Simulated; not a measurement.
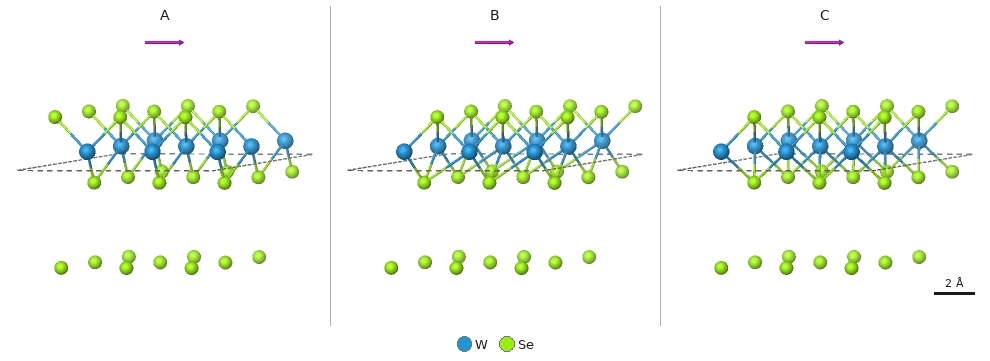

Energy scan for solid WSe2 (P6_3/mmc), in which the crystal above a cut along the (0 0 1) plane of the conventional cell (between a plane of Se below and one of W above, 1.68 Å apart) is slid rigidly by fractions of an in-plane lattice vector 3.32 Å long (a generalised stacking fault). One cut stands in each cell, which starts 15.3 Å high; nothing is relaxed, and the dashed outline marks the cut, the arrow on top the direction of slip. The picture is a ball-and-stick view of the layers on both sides of the cut, seen from the side, nearly along the cut plane.

These are results of an electronic-structure code, DFT PBE, scalar-relativistic, plane waves, PAW, not measurements. (plane-wave cutoff 420 eV; k-point mesh 9 × 9 × 2; occupations gaussian; smearing width 0.05 eV; no spin polarisation). Energies (free energies at the smearing named) are counted from the relaxed crystal.

Question: Order these geometries by energy, lowest first.

Answer: Lowest first: C (the slip 0.00, 0 mJ/m²), B (the slip 0.20, 2952 mJ/m²), A (the slip 0.40, 7394 mJ/m²). Over the whole scan: the curve starts and ends at zero, since a full lattice vector restores the crystal. Its highest computed point is 8207 mJ/m² at slip 0.50, which the unstable stacking-fault energy of this rigid path equals or slightly exceeds. No local minimum shows among the points, so there is no metastable fault on this line. The path is symmetric about half-way. Relaxation across the fault would lower the values. The band gap on the mesh, 1.53 eV in the reference, closes at 0.40.

Limits of the set-up: without a dispersion correction the spacing of layers or molecules that only dispersion holds together is unreliable.

Timing: 6 of the runs behind this (PBE single point; inputs of 6 atoms) took 5.6 to 33 s of wall time each (median 29 s), on 2 threads of Intel Xeon at 2.7 GHz. Launch command: `dft run input.yaml --threads 2 --pin off --max-ram 5120MiB --backend cpu --events-out ev --progress --plain --runs-dir out`. The hosts were shared with other jobs. The program was a development build.
